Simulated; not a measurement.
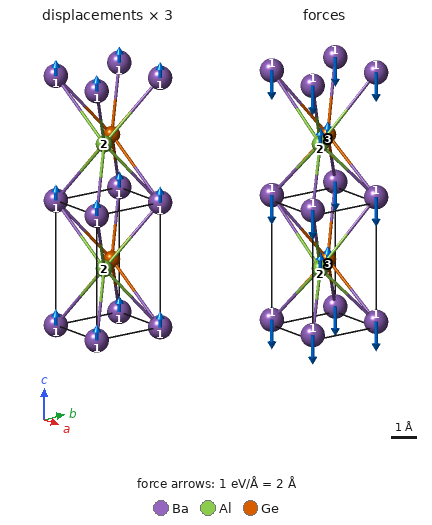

Left: a symmetric starting cell of BaAlGe, with blue arrows for the displacements applied to it. Right: the displaced structure with the computed forces. The picture is a ball-and-stick view of the cell of the calculation, repeated 1 × 1 × 2 with one cell outlined, seen slightly off an axis.

Computed with DFT PBEsol, scalar-relativistic, plane waves, PAW. Set-up: plane-wave cutoff 420 eV; k-point mesh 12 × 12 × 8; occupations gaussian; smearing width 0.1 eV; no spin polarisation.

**How do the forces relate to the distortion?**

A single atom, Ba1, is moved by 0.23 Å along +c. No relaxation follows. The starting cell wasn't computed here and needn't be at equilibrium, so the pressure needn't be due to the change alone. Near-neighbour distances before and after: Al–Ba 3.626 → 3.467 to 3.791 Å, Ba–Ge 3.626 → 3.467 to 3.791 Å. The space group (tolerance 0.01 Å) goes from P-6m2 (No. 187) to P3m1 (No. 156). The pressure is −1.1 GPa (not all of it need come from the change, since the unchanged cell can be under pressure at this level too). The principal stresses (compression positive) are −1.8 GPa along c and −0.8 GPa across it. The largest force is 0.62 eV/Å, on Ba1, along −c. The forces mostly point back along the displacements (cosine −0.81).

The PBEsol single point behind this (3 atoms in its input) took 52 s on one thread (processor not recorded). Launch command: `dft run input.yaml --threads 1 --pin off --max-ram 1331MiB --backend cpu --events-out ev --progress --plain --runs-dir out`. The program was a development build.
